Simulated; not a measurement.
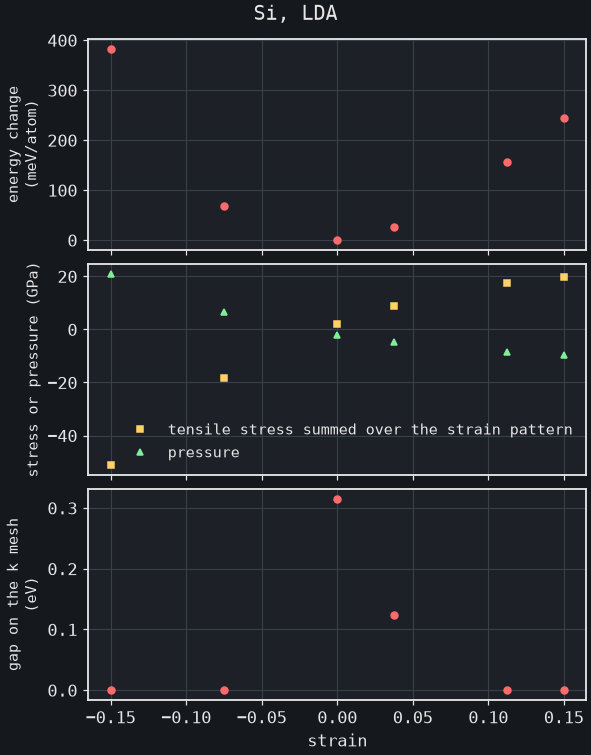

Figure. Energy change, tensile stress summed over the strain pattern, pressure and gap on the k mesh against strain for Si, space group P6_3/mmc (No. 194).

The energy rises on both sides of the starting structure, which is therefore the lowest of these points. The energy change is 383 meV/atom at strain −0.1500 and 244 meV/atom at 0.1500; the lowest computed point is at strain 0.0000 (0 meV/atom), and no other minimum shows among the points. The tensile stress summed over the strain pattern rises from −51.2 GPa at strain −0.1500 to 19.8 GPa at 0.1500, and changes sign near −0.008. The pressure falls from 21.0 GPa at strain −0.1500 to −9.6 GPa at 0.1500, and changes sign near −0.018. The gap on the k mesh is closed at 4 of the 6 points and is largest, 0.315 eV, at 0.0000.

Method: homogeneous strain of a crystal along one Voigt pattern with engineering shear, fractional coordinates fixed, by plane-wave density functional theory with PAW datasets, free energies less that of the undisturbed cell, pressure positive in compression; scalar-relativistic. Level: LDA, no spin polarisation.

- wave cutoff: 420 eV
- k mesh: 12×12×6
- occupations: Gaussian
- smearing width: 0.03 eV
- k shift: (0, 0, 0) (mesh steps)
- start: as given
- strain pattern: (0, 1, 0, 0, 0, 0) (xx yy zz yz xz xy with engineering shear)

Starting cell:
```xyz
4
Lattice="3.8313 0.0000 0.0000 -1.9157 3.3180 0.0000 0.0000 0.0000 6.3326" Properties=species:S:1:pos:R:3 pbc="T T T"
Si    0.0000    2.2120    0.3990
Si    1.9157    1.1060    3.5653
Si    0.0000    2.2120    2.7673
Si    1.9157    1.1060    5.9336
```

Keep in mind: gap closes along the scan on a mesh chosen for the insulator; narrow smearing for a metal; reference crystal is not relaxed.

Timing: 6 of the runs behind this (LDA single point; inputs of 4 atoms) needed 4.4 to 18 s of wall time each (median 16 s), on one thread of Intel Xeon Platinum 8488C (Sapphire Rapids), where recorded. Some hosts were shared with other jobs. The program was a development build.
